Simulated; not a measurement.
A series of calculations on Ga$_{3}$Ni$_{2}$

**1. Relaxation**

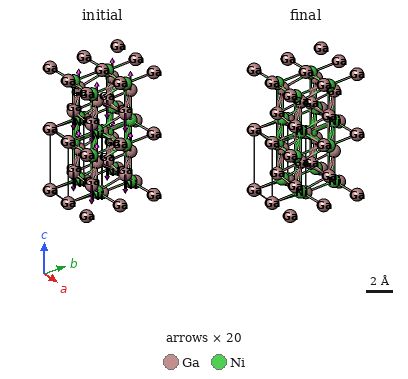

The structure of solid Ga$_{3}$Ni$_{2}$ (set up in P-3m1) (coarse preliminary run) before (left) and after (right) a relaxation, at one scale. The purple arrows give the displacements (the part carried along by the change of the cell is left out), 20 times their true length.

The picture is a ball-and-stick view of the cell of the calculation, repeated 2 × 2 × 2 with one cell outlined, seen slightly off an axis.

Level of theory: DFT PBEsol, scalar-relativistic, plane waves, PAW. Set-up: plane-wave cutoff 420 eV; k-point mesh 6 × 6 × 4; occupations gaussian; smearing width 0.1 eV; no spin polarisation; cell and atoms relaxed; force threshold 0.05 eV/Å; at most 80 steps.

Question: Describe what moved and what it gained.

Answer: The energy falls by 17.8 meV per atom in 2 accepted moves (3 points after the start). Largest force component: 0.84 eV/Å at the start, 0.049 eV/Å at the end. The pressure goes from −3.63 to 0.26 GPa. At 1 point the geometry stayed and the basis and grid were re-selected for the new cell (energy shift of 0.2 meV per atom at most each time). The largest moves relative to the cell, 0.078 Å, are those of Ga atoms. By element the largest moves are Ga 0.078 Å, Ni 0.016 Å. Cell: a = b 4.050 → 4.025 Å (−0.6 %), c 4.890 → 4.811 Å (−1.6 %). Volume −2.9 %. Some distances before and after: Ga–Ni 2.509 → 2.406 Å, Ga–Ni 2.610 → 2.548 Å, Ga–Ga 2.639 → 2.692 Å, Ga–Ni 2.381 → 2.404 Å. The space group stays P-3m1 (No. 164).

Limits of the set-up: an element that often carries a moment was run without spin polarisation.

**2. Relaxation**

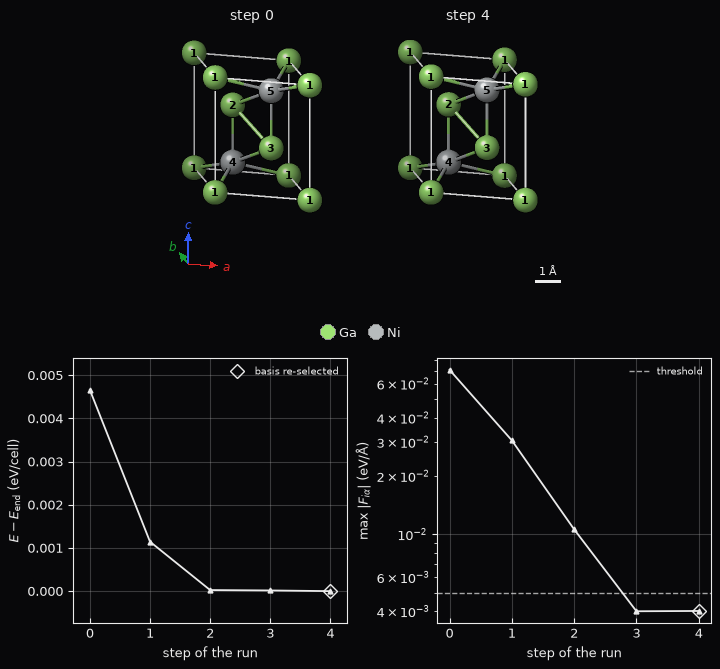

First and last geometry of a relaxation of crystalline Ga$_{3}$Ni$_{2}$ (set up in P-3m1), with the history of the run. A ball-and-stick model of the cell of the calculation, seen slightly off an axis.

Computed with DFT PBEsol, scalar-relativistic, plane waves, PAW. Settings: plane-wave cutoff 420 eV; k-point mesh 12 × 12 × 8; occupations gaussian; smearing width 0.1 eV; no spin polarisation; cell and atoms relaxed; force threshold 0.005 eV/Å; at most 80 steps.

Question: Did the run converge, and what did it change?

Answer: It converged. After 3 accepted moves (4 points after the start) the energy has fallen by 4.7 meV per cell of the calculation. The largest force component goes from 0.071 to 0.004 eV/Å. The pressure goes from 0.20 to 0.00 GPa. At 1 point the geometry stayed and the basis and grid were re-selected for the new cell (energy shift of less than 0.05 meV per cell of the calculation at most each time). The largest moves relative to the cell, 0.005 Å, are those of Ga2 and Ga3. Ga2 goes along −c. Ni stays in place. The drawn cell changes at constant volume: a = b 4.025 → 4.010 Å (−0.4 %), c 4.811 → 4.848 Å (+0.8 %). Among the contacts that change: Ga2–Ni4 2.406 → 2.430 Å, Ga2–Ga3 2.692 → 2.684 Å, Ga1–Ni4 2.421 → 2.414 Å. The space group stays P-3m1 (No. 164).

Limits of the set-up: an element that often carries a moment was run without spin polarisation.

**3. A change**

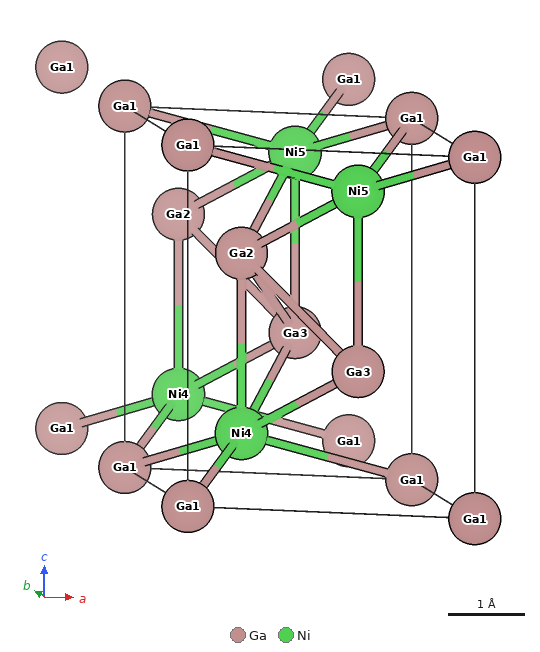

Reference structure: solid Ga$_{3}$Ni$_{2}$ (set up in P-3m1). Style: ball-and-stick. Shown: the cell of the calculation, repeated 1 × 2 × 1 with one cell outlined, slightly off an axis.

These are results of DFT PBEsol, scalar-relativistic, plane waves, PAW, not measurements. Set-up: plane-wave cutoff 420 eV; k-point mesh 12 × 12 × 8; occupations gaussian; smearing width 0.1 eV; no spin polarisation.

The variant: The volume is changed by +6.0 %. The cell's shape and the atoms are relaxed at that volume.

What is the effect?

Answer. Energy change: +19.3 meV per atom. Pressure: 0.0 GPa before, −7.2 GPa after. The drawn cell changes as follows: a = b 4.010 → 4.095 Å (+2.1 %), c 4.848 → 4.927 Å (+1.6 %); the volume changes by +6.0 %. The largest moves relative to the cell, 0.011 Å, are those of Ni4 and Ni5. Ni5 goes along +c. Largest moves by element: Ni 0.011 Å, Ga 0.001 Å. Some distances before and after: Ga–Ni 2.546 → 2.602 Å, Ga–Ga 2.684 → 2.739 Å, Ga–Ni 2.415 → 2.462 to 2.469 Å, Ni–Ni 2.691 → 2.734 Å. The space group stays P-3m1 (No. 164).

The changed structure in the same view:

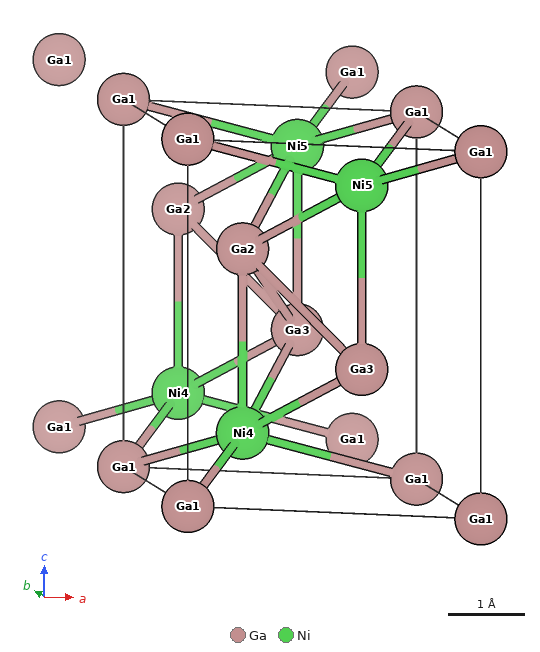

Limits of the set-up: an element that often carries a moment was run without spin polarisation.

Wall time of the runs with 5 atoms in the input: PBEsol cell relaxation (2 runs), 34 s to 3.1 min each; PBEsol fixed-volume relaxation, 2.7 min; PBEsol single point, 3.8 min. They ran on one thread of Arm Neoverse N1. Launch command: `dft run input.yaml --threads 1 --pin off --max-ram 2560MiB --backend cpu --events-out ev --progress --plain --runs-dir out`. This isn't a like-for-like benchmark. The hosts were shared, and the program was a development build.
